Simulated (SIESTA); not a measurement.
## Energy of TiRu along an even scaling of the cell

System: TiRu (Pm-3m, 2 atoms in the cell).
Method: Kohn-Sham DFT of a periodic cell, LDA, PseudoDojo 0.4 standard, converted to PSML, no spin polarisation (SIESTA 5.4.2).

The 7 runs differ only in the geometry, by an even scaling of the cell at fixed fractional positions. The structure derives from an entry of the Crystallography Open Database.

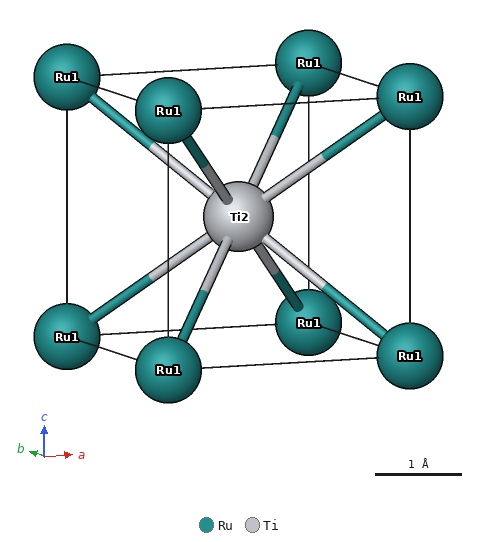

Figure 1. The structure of run 4 (ball-and-stick view of the cell of the calculation, seen slightly off an axis; atoms are numbered from 1 in the order of the input). An atom can appear more than once, as a periodic image.

## Input of run 4
```
SystemName                      TiRu
SystemLabel                     TiRu
NumberOfSpecies                 2
NumberOfAtoms                   2
%block ChemicalSpeciesLabel
  1  44 Ru
  2  22 Ti
%endblock ChemicalSpeciesLabel

LatticeConstant                 1.0 Ang
%block LatticeVectors
     3.0670000000     0.0000000000     0.0000000000
     0.0000000000     3.0670000000     0.0000000000
     0.0000000000     0.0000000000     3.0670000000
%endblock LatticeVectors
AtomicCoordinatesFormat         Fractional
%block AtomicCoordinatesAndAtomicSpecies
     0.0000000000     0.0000000000     0.0000000000  1  Ru
     0.5000000000     0.5000000000     0.5000000000  2  Ti
%endblock AtomicCoordinatesAndAtomicSpecies

%block kgrid.MonkhorstPack
    9   0   0  0.0
    0   9   0  0.0
    0   0   9  0.0
%endblock kgrid.MonkhorstPack
XC.Functional                   LDA
XC.Authors                      PW92
PAO.BasisSize                   DZP
PAO.EnergyShift                 0.003 Ry
Mesh.Cutoff                     800 Ry
OccupationFunction              FD
ElectronicTemperature           0.05 eV
MaxSCFIterations                120
SCF.MustConverge                false
SCF.Mixer.Method                Pulay
SCF.Mixer.Weight                0.25
SCF.Mixer.History               8
SCF.DM.Tolerance                5.0e-05
SCF.H.Tolerance                 1.0e-03 eV
WriteForces                     true
Charge.Mulliken                 end
%block PAO.Basis
  Ru 5
  n=4 0 2
    3.003 0.000
  n=5 0 2
    8.463 0.000
  n=4 1 2
    3.442 0.000
  n=5 1 1
    8.463
  n=4 2 2
    5.937 0.000
  Ti 5
  n=3 0 2
    3.157 0.000
  n=4 0 2
    8.686 0.000
  n=3 1 2
    3.575 0.000
  n=4 1 1
    8.686
  n=3 2 2
    6.229 0.000
%endblock PAO.Basis
```

Command:
```bash
siesta TiRu.fdf > TiRu.out 2>&1
```

Run 5 differs from it as follows:
```diff
-     3.0670000000     0.0000000000     0.0000000000
-     0.0000000000     3.0670000000     0.0000000000
-     0.0000000000     0.0000000000     3.0670000000
+     3.0873118502     0.0000000000     0.0000000000
+     0.0000000000     3.0873118502     0.0000000000
+     0.0000000000     0.0000000000     3.0873118502
```

## Results, with one run withheld

| run | volume per atom (Å³) | free energy per atom, from the lowest run given (meV) | pressure (GPa) |
| --- | --- | --- | --- |
| 1 | 13.559 | 6.76 | 6.62 |
| 2 | 13.848 | 0.00 | 1.03 |
| 3 | 14.136 | 2.79 | −4.08 |
| 4 | 14.425 | 14.22 | −8.59 |
| 5 | 14.713 | ? | ? |
| 6 | 15.002 | 59.66 | −16.40 |
| 7 | 15.290 | 92.10 | −19.56 |

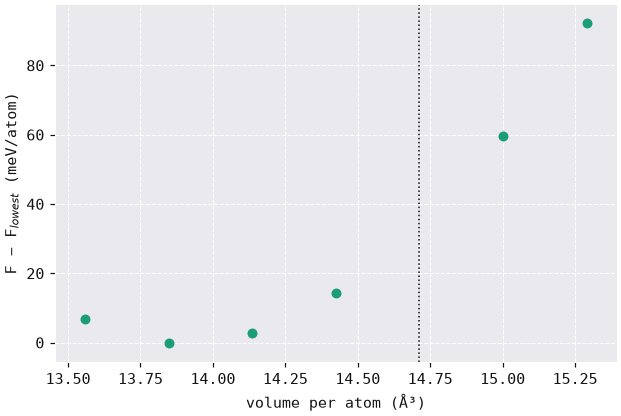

Figure 2. Free energy per atom of the runs given; the dotted line marks run 5.

What should run 5 give?

A cubic polynomial in V^(−2/3) (the Birch–Murnaghan form), fitted to the 6 runs given, misses them by at most 0.02 meV per atom. With x = V^(−2/3) − 0.16930 Å⁻², it reads F = 10.734 − 5976.1 x + 8.1762e+05 x² + 75730 x³ (meV per atom). At run 5 it gives 33.40 meV per atom, and the run itself gives 33.47. The slope of the fit gives a pressure −dF/dV of −12.67 GPa there, and the run prints −12.68 GPa. The fit has its minimum at 13.903 Å³ per atom, where V d²F/dV² gives 251 GPa: the bulk modulus at this level, since symmetry fixes the shape and the positions.

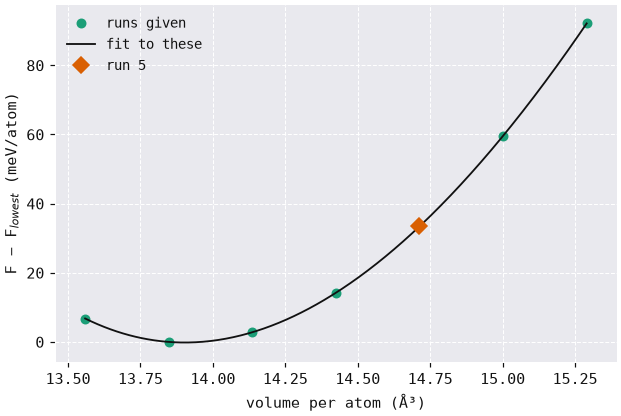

Figure 3. The fit and the withheld run.

## Some lines of the output (run 5)
```
[...]
outcell: Cell volume (Ang**3)        :     29.4267
stepf: Fermi-Dirac step function
siesta: Etot    =     -4360.864562
siesta: FreeEng =     -4360.870496
        iscf     Eharris(eV)        E_KS(eV)     FreeEng(eV)     dDmax    Ef(eV) dHmax(eV)
siesta: E_KS(eV) =            -4367.8120
siesta: E_KS - E_eggbox =     -4367.8120
siesta: Etot    =     -4367.811976
siesta: FreeEng =     -4367.814527
siesta:         Fermi =      -6.586646
siesta: Cell volume =         29.426696 Ang**3
    Orbital volume contribution        =           2.856786 eV
```

Notes: Points of doubt noted for this run: mulliken charges of long orbitals. With a small basis of atomic orbitals these values can differ much from converged plane-wave results.

Timing: 7 timed runs behind this (LDA single point; inputs of 2 atoms) needed 90 s to 1.8 min of wall time each (median 1.7 min), on one thread of Arm Neoverse V1. The hosts were shared with other jobs.
